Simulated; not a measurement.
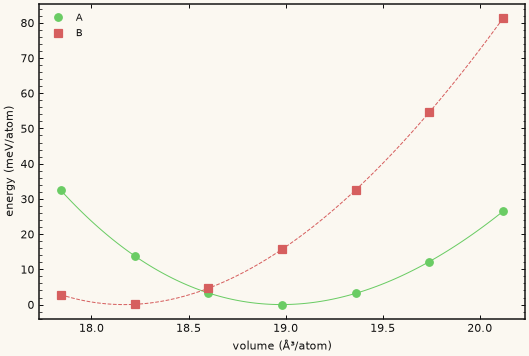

The figure compares two calculations of the energy against volume, each curve from its own zero. The first is for MoS₂, space group P-3m1 (No. 164).

The cell holds 3 atoms.

Computed with an electronic-structure code: all-electron LAPW DFT, no spin polarisation; energies at scaled volumes of the given cell, shape and fractions fixed, counted from the fit's minimum, third-order Birch-Murnaghan fit. Level: r2SCAN.

k mesh 9×9×4; occupations Fermi–Dirac; smearing width 0.05 eV; potentials all electron LAPW, scalar relativistic; program settings basis error eV/atom 0.002.

In the second, the level changes from r2SCAN to LDA.

Which of A and B is the second calculation, and what did the change do?

Answer. B. The equilibrium volume falls from 18.98 to 18.17 Å³/atom (−4.3 %) and the bulk modulus rises from 137 to 150 GPa (+9.5 %).

For both, limits of the calculation: the atomic fractions, and in a volume scan the shape, are frozen while scaling, which makes layered, chain and framework solids too stiff.

V0 and the bulk modulus come from third-order Birch–Murnaghan fits.

Wall time of the runs with 3 atoms in the input: LDA equation of state, 55 s; r2SCAN equation of state, 71 s. They ran on 2 threads of Arm Neoverse V2. This isn't a like-for-like benchmark. The hosts were shared, so the times are rough. The program was a development build.
